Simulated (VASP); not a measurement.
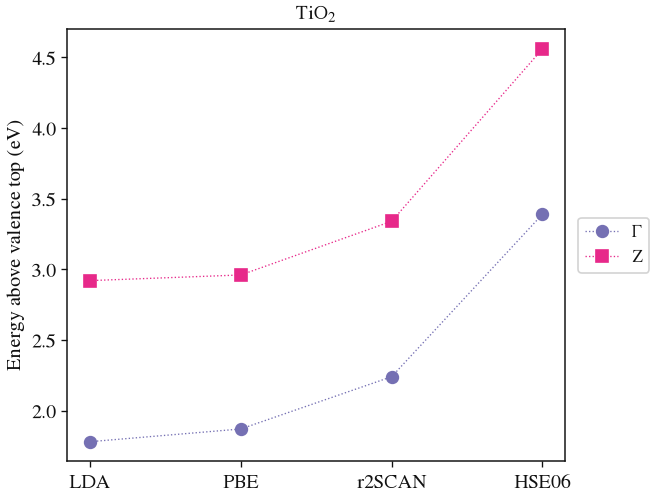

Lowest conduction level at each named k point, counted from the valence-band top at Γ, by several methods on one cell of rutile TiO2, space group P4_2/mnm, 6 atoms in the cell; a = 4.592 Å, c = 2.957 Å (tetragonal axes). All runs are without spin-orbit coupling and carry no moments. The cell is at 6 GPa in PBE.

Q: Does HSE06 shift these levels rigidly from PBE?

A: The shifts are +1.52 eV at Γ and +1.60 eV at Z: a spread of 0.08 eV on a mean of 1.56 eV, so one shift describes them well.

Q: How do the methods rank at Γ?

A: From low to high: LDA 1.78, PBE 1.87, r2SCAN 2.24, HSE06 3.39 eV.

Q: Do the methods agree on which of these conduction levels is lowest?

A: Yes: all put it at Γ.

```
method  program  Γ (eV)  Z (eV)
   LDA     VASP    1.78    2.92
   PBE     VASP    1.87    2.96
r2SCAN     VASP    2.24    3.34
 HSE06     VASP    3.39    4.56
```

Settings. LDA: VASP PAW LDA potentials, release 64 (Ti_sv, O), 5×5×8 k mesh, 520 eV cutoff, Fermi-Dirac smearing of 0.02 eV (VASP 6.6.1). PBE: VASP PAW PBE potentials, release 64 (Ti_sv, O), 5×5×8 k mesh, 520 eV cutoff, Fermi-Dirac smearing of 0.02 eV (VASP 6.6.1). r2SCAN: VASP PAW PBE potentials, release 64 (Ti_sv, O), 5×5×8 k mesh, 520 eV cutoff, Fermi-Dirac smearing of 0.02 eV (VASP 6.6.1). HSE06: VASP PAW PBE potentials, release 64 (Ti_sv, O), 4×4×6 k mesh, 520 eV cutoff, Fermi-Dirac smearing of 0.02 eV (VASP 6.6.1).

These are four of the 5 methods that were run on this cell. LDA, GGA and most meta-GGA functionals understate gaps. r2SCAN and HSE06: the PAW data sets were made with another functional. HSE06: the k mesh is thin for exact exchange.

Wall times with 6 atoms in the input: LDA single point, 11 s; PBE single point, 12 s; r2SCAN single point, 43 s; HSE06 single point, 18 min. They ran on 4 MPI ranks of Intel Xeon Platinum 8488C (Sapphire Rapids). Launch command: `mpirun -np 4 vasp_std > vasp.out`. This isn't a like-for-like benchmark. The hosts were shared, so the times are rough.
